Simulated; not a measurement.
## Energy of C along a strain of the cell

System: C (I4₁/amd, 2 atoms in the cell).
Method: DFT PBE, scalar-relativistic, plane waves, PAW, no spin polarisation.

The 5 runs differ only in the geometry, by a strain of the cell at fixed fractional positions. Against run 3, the strain is εxx = η and εyy = η. The structure derives from an entry of the Crystallography Open Database.

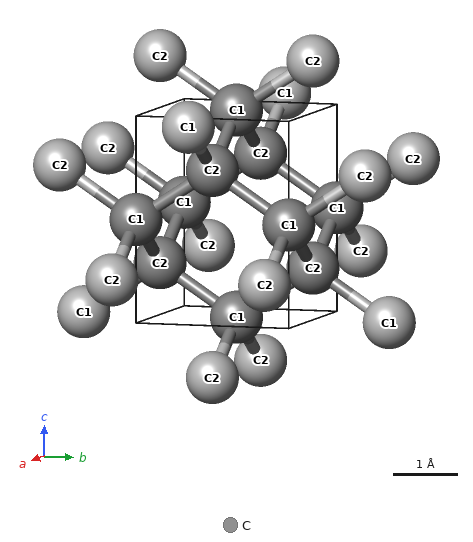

Figure 1. The structure of run 3 (ball-and-stick view of the cell 2 times as large as that of the calculation, set on its symmetry axes, seen slightly off an axis; neighbours outside the cell are drawn fainter; atoms are numbered from 1 in the order of the input). An atom can appear more than once, as a periodic image.

## Input of run 3
```yaml
crystal:
  lattice:
    - [0.0, 1.7834, 1.640728]
    - [1.7834, 0.0, 1.640728]
    - [1.7834, 1.7834, 0.0]
  atoms:
    - { symbol: C, position: [0.5, 0.5, 0.5] }
    - { symbol: C, position: [0.75, 0.75, 0.75] }
basis:
  ecutwfc: 420
kpoints:
  mp_grid: { grid: [12, 12, 12] }
hamiltonian:
  xc: pbe
scf:
  occupations: { method: gaussian, width: 0.05 }
output:
  forces: true
  stress: true
  eigenvalues: true
```

Command:
```bash
dft run input.yaml --threads 1 --pin off --max-ram 2560MiB --backend cpu --events-out ev --progress --plain --runs-dir out
```

Run 4 differs from it as follows:
```diff
-    - [0.0, 1.7834, 1.640728]
-    - [1.7834, 0.0, 1.640728]
-    - [1.7834, 1.7834, 0.0]
+    - [0.0, 1.854736, 1.640728]
+    - [1.854736, 0.0, 1.640728]
+    - [1.854736, 1.854736, 0.0]
```

## Results, with one run withheld

| run | strain parameter η (%) | free energy per atom, from the lowest run given (meV) | pressure (GPa) | gap on the mesh (eV) |
| --- | --- | --- | --- | --- |
| 1 | −8.0000 | 437.88 | 174.25 | 4.78 |
| 2 | −4.0000 | 127.01 | 99.53 | 3.37 |
| 3 | 0.0000 | 0.00 | 44.40 | 2.19 |
| 4 | 4.0000 | ? | ? | ? |
| 5 | 8.0000 | 148.08 | −24.66 | 0.40 |

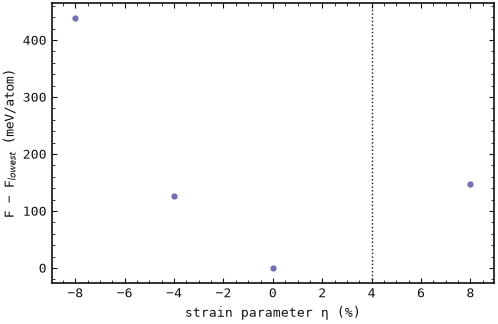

Figure 2. Free energy per atom of the runs given; the dotted line marks run 4.

Estimate the energy of run 4 from the others.

A quadratic polynomial in the coordinate, fitted to the 4 runs given, misses them by at most 10.87 meV per atom. With x = η + 1.0000, it reads F = 14.303 − 27.141 x + 4.684 x² (meV per atom). At run 4 it gives −4.30 meV per atom, and the run itself gives 17.78. The fit has its minimum at η = 1.8972 %. The gap on the mesh goes, without turning, from 4.78 eV in run 1 to 0.40 eV in run 5; run 4 has 1.21 eV. These are gaps of this functional on this mesh, which can miss the band edges; they aren't the measured gap.

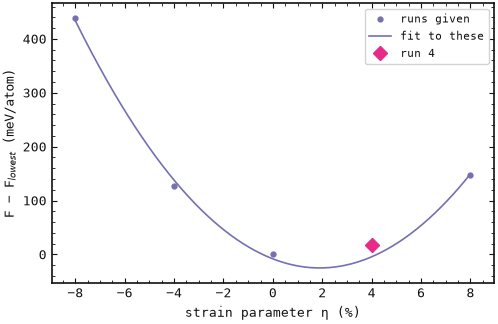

Figure 3. The fit and the withheld run.

## Output, shortened to warnings, some set-up lines, iterations and results (run 4)
```
Basis set: ecut = 420 eV, 225 PW (Γ), exchange–correlation on 36×36×36 points (8 copies of the dense FFT grid, shifted against one another)
Symmetry: 16 space group operations
k-points: 163 of 1728
Initial density: superposition of atomic densities (neutral atoms: chi_scale 0, normalization atom), corrected by the library's trained network
[...]
SCF iter   1: F=—  HF=-501.312385 eV  |F-HF|=—  |Δ(HF+E_count)|=         —  Δρ=2.12e-3  dr2=1.17e-4  ethr=1.77e-3  ⟨swp⟩=4.6  Hψ=8395  notcnv=0
SCF iter   2: F=—  HF=-501.312522 eV  |F-HF|=—  |Δ(HF+E_count)|=   1.38e-4  Δρ=1.06e-3  dr2=2.97e-5  ethr=1.46e-6  ⟨swp⟩=2.2  Hψ=3169  notcnv=0
SCF iter   3: F=—  HF=-501.312580 eV  |F-HF|=—  |Δ(HF+E_count)|=   5.79e-5  Δρ=1.25e-4  dr2=1.06e-6  ethr=3.71e-7  ⟨swp⟩=2.0  Hψ=1923  notcnv=0
SCF iter   4: F=—  HF=-501.312580 eV  |F-HF|=—  |Δ(HF+E_count)|=   3.43e-7  Δρ=5.94e-5  dr2=2.04e-7  ethr=1.33e-8  ⟨swp⟩=1.1  Hψ=1351  notcnv=0
SCF iter   5: F=-501.312580 eV  HF=-501.312580 eV  |F-HF|=2.45e-10  |Δ(HF+E_count)|=   2.97e-8  Δρ=4.28e-6  dr2=9.20e-10  ethr=2.55e-9  ⟨swp⟩=2.4  Hψ=1977  notcnv=0
SCF iter   6: F=-501.312580 eV  HF=-501.312580 eV  |F-HF|=1.01e-11  |Δ(HF+E_count)|=  2.27e-10  Δρ=8.03e-7  dr2=3.19e-11  ethr=1.15e-11  ⟨swp⟩=1.0  Hψ=3907  notcnv=0
SCF 1 converged in 6 iterations: F = -501.312580 eV  dr2 = 3.19e-11
SCF converged after 6 iterations
Free energy (F): -501.312580 eV
Harris-Foulkes:  -501.312580 eV  (|F-HF|=1.01e-11)
Internal energy: -501.312580 eV  (E = F + TS)
E sigma→0 (E₀):  -501.312580 eV
Fermi energy:    15.109651 eV
--- Per-component energies (eV) ---
  E_band       = 35.711090
  E_kinetic    = 184.671549
  E_local      = -120.265638  (includes V_loc(G=0)·N_el)
  E_nonlocal   = 53.340276
  E_hartree    = 26.104275
  E_xc         = -97.408589
  E_vxc        = -120.932644  (∫ρ·V_xc dr)
  E_paw        = -198.432861  (= ΣΔE_a)
  E_vpaw       = -13.310977  (= ΣTr[D̂ρ^β])
  E_aug_tail   = 0.000017  (compensation charges beyond the density's cutoff)
  E_ewald      = -349.321609
  E_smearing   = -0.000000  (= −TS)
  E_closure    = 0.000000  (closes the sum)
  Σ components = -501.312580   (vs F -501.312580, Δ=0.00e0)
--- Forces (eV/Å), atoms counted from 1 ---
  atom   1  C     -0.00000000    -0.00000000     0.00000000
  atom   2  C      0.00000000     0.00000000    -0.00000000
  max |Σ_I F_I| component: 5.20e-18 eV/Å
--- Stress (GPa, compression-positive) ---
      -29.120808       0.000000      -0.000000
        0.000000     -29.120808      -0.000000
       -0.000000      -0.000000      70.781457
  P = ⅓ Tr σ = 4.1799 GPa (41.799 kbar)
```

Timing: 5 timed runs behind this (PBE single point; inputs of 2 atoms) needed 0.65 to 1.7 s of wall time each (median 1.5 s), on one thread of Arm Neoverse V1. The hosts were shared, and the program was a development build.
